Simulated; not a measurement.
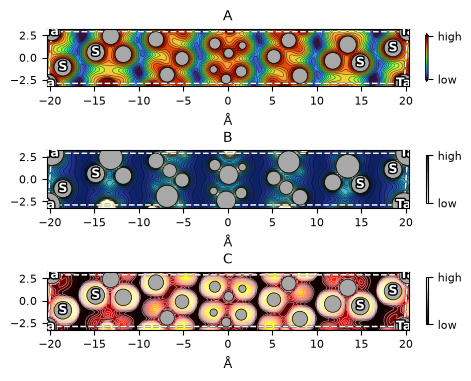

TaS2: 3 fields on the (111) plane of the conventional cell, with unlabelled colour scales. Grey discs cover the atomic cores.

Space group R3m; a structure from a database of computed crystals, not necessarily the ambient phase; started from the database_160 prototype, which need not be the ambient phase.

These are results of DFT PBE, scalar-relativistic, plane waves, PAW, not measurements.

The panels show electron localisation function, electrostatic potential energy of an electron and valence pseudo-density in some order. Assign them.

Panel A: valence pseudo-density. Panel B: electrostatic potential energy of an electron (low next to the atoms, rising into the space between them). Panel C: electron localisation function. From the grid: Ta–S (2.48 Å): ρ at the midpoint is about 0.52 e/Å³; the ELF peaks at about 0.85 in the valence shell of S, 0.8 Å from its nucleus, and is about 0.40 at the midpoint.

Timing: the PBE cell relaxation behind this (6 atoms in its input) took 15 min of wall time on one thread of Arm Neoverse V1, with a peak memory of 0.8 GiB. The host was shared with other jobs. The program was a development build.
